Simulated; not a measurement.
The coordinates of a crystal:

```
CELL_PARAMETERS angstrom
4.47296 0.00000 0.00000
0.00000 4.47296 0.00000
0.00000 0.00000 4.47296
ATOMIC_POSITIONS crystal
Si 0.84648 0.84648 0.84648
Si 0.65352 0.15352 0.34648
Si 0.34648 0.65352 0.15352
Si 0.15352 0.34648 0.65352
Ni 0.14892 0.14892 0.14892
Ni 0.35108 0.85108 0.64892
Ni 0.64892 0.35108 0.85108
Ni 0.85108 0.64892 0.35108
```

**Characterise the structure given above.**

The solid is SiNi. It belongs to space group P2_13 (No. 198) and has a primitive cubic lattice. Content of the cell: 4 Si, 4 Ni (Z = 4). The coordination shell of Si holds seven Ni at 2.34 to 2.42 Å. Ni is linked to seven Si at 2.34 to 2.42 Å. The bonds build a three-dimensional framework.

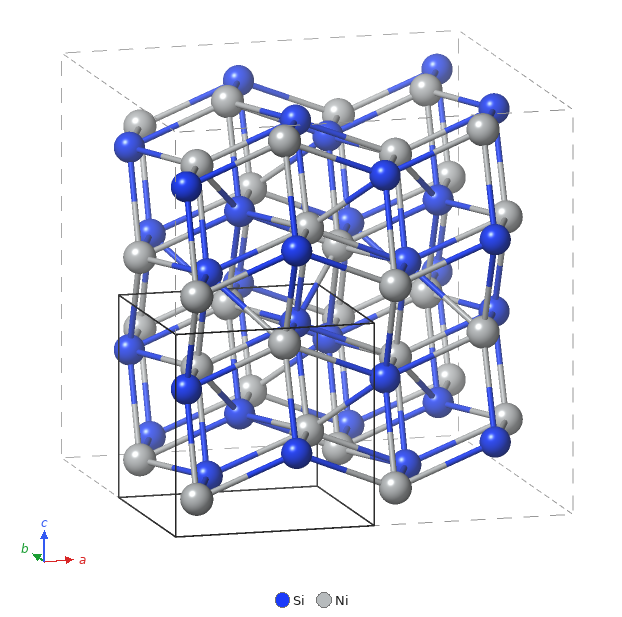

The crystal in a ball-and-stick representation, seen slightly off an axis. The picture spans 2×2×2 cells, one conventional unit cell being drawn with solid lines. Colours: silicon blue, nickel light grey.

Provenance: a structure based on an entry of the Crystallography Open Database. The cell was then strained or its atoms displaced on purpose. The atoms were relaxed in a fixed cell with the program, DFT PBE, scalar-relativistic, plane waves, PAW.

At this level of theory the cell isn't at rest (compressed, at 6 GPa), so its distances can differ from those at equilibrium, the more so the softer the solid.

The PBE relaxation behind this (8 atoms in its input) took 24 s of wall time on 2 threads of Arm Neoverse V1, with a peak memory of 0.45 GiB. Command: `dft run input.yaml --threads 2 --pin off --max-ram 5120MiB --backend cpu --events-out ev --progress --plain --runs-dir out`. The host was shared with other jobs. The program was a development build.
